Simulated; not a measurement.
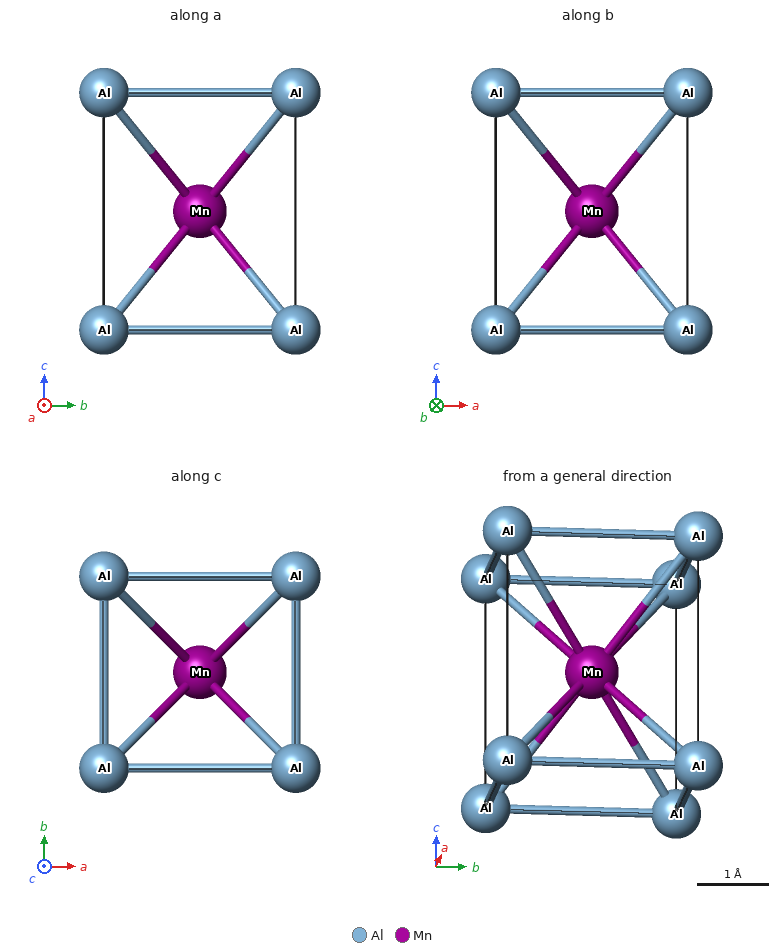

The figure gives a ball-and-stick picture of the atoms, viewed along the a axis, along the b axis, along the c axis and from a general direction. The edges of the conventional unit cell are marked.

Bond cut-offs: Al–Al up to 2.94 Å, Al–Mn up to 2.88 Å, Mn–Mn up to 2.94 Å (cut-off distances).

Q: Which compound is drawn?

A: MnAl. The cell holds 1 Mn, 1 Al, counting shared atoms by their share.

Q: What are the crystal system and the lattice centring?

A: Primitive tetragonal.

Q: Is the bonded network molecular, chain-like, layered or three-dimensional?

A: The bonds build a three-dimensional framework.

Its origin is a structure listed in the Materials Project, with elements exchanged, so it need not be a known form of the compound. The geometry comes from a coarse first relaxation with the program, DFT PBEsol, scalar-relativistic, plane waves, PAW.

The PBEsol cell relaxation behind this (2 atoms in its input) took 59 s (wall time) on one thread (processor not recorded). The program was a development build.
